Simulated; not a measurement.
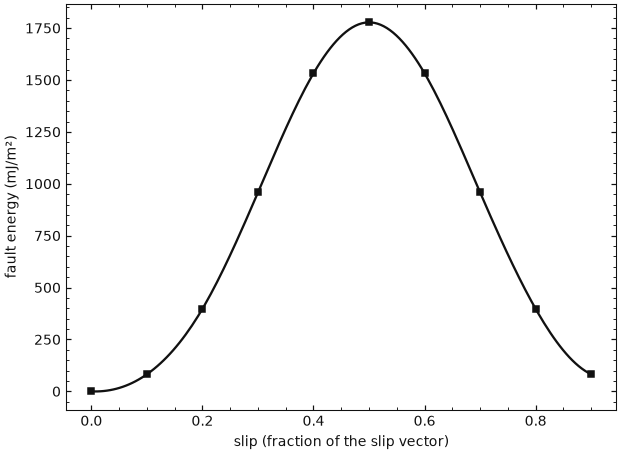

How it was computed, with an electronic-structure code: rigid slide of a crystal across a plane by tilting cell vector c, one fault a cell, unrelaxed, by plane-wave density functional theory with PAW datasets, free energies less that of the undisturbed cell; scalar-relativistic. Level: PBE, no spin polarisation.

- wave cutoff: 420 eV
- k mesh: 7×7×3
- occupations: Gaussian
- smearing width: 0.05 eV
- k shift: (0, 0, 0) (mesh steps)
- start: relaxed
- height of the cut: 0 (fraction of cell vector c)
- slip vector: (0, 1) (multiples of cell vectors a and b)

Structure:
```
CELL_PARAMETERS angstrom
-3.79922 0.00000 0.00000
0.00000 -3.79922 0.00000
0.00000 0.00000 9.69690
ATOMIC_POSITIONS crystal
Ti 0.00000 0.00000 0.62500
Ti 0.50000 0.50000 0.12500
Ti 0.50000 0.00000 0.37500
Ti 0.00000 0.50000 0.87500
O 0.00000 0.00000 0.83151
O 0.50000 0.50000 0.33151
O 0.50000 0.00000 0.58151
O 0.00000 0.50000 0.08151
O 0.50000 0.00000 0.16849
O 0.00000 0.50000 0.66849
O 0.00000 0.00000 0.41849
O 0.50000 0.50000 0.91849
```

**Figure.** Fault energy against slip for TiO₂, space group I4_1/amd (No. 141).

The points at slip 0.6, 0.7, 0.8 and 0.9 follow from computed ones by symmetry.

The highest fault energy among the points, a lower bound to the barrier to rigid slip along this vector, is 1780 mJ/m² at slip 0.5; no local minimum, hence no metastable fault, shows among the points. The spacing at cut is 1.58 Å.

Note: odd k mesh can miss points on the zone edge.

Run times: 6 of the runs behind this (PBE single point; inputs of 12 atoms) needed 4.7 to 15 s of wall time each (median 12 s), on 2 threads of Arm Neoverse V2. Launch command: `dft run input.yaml --threads 2 --pin off --max-ram 5120MiB --backend cpu --events-out ev --progress --plain --runs-dir out`. The hosts were shared, so the times are rough. The program was a development build.
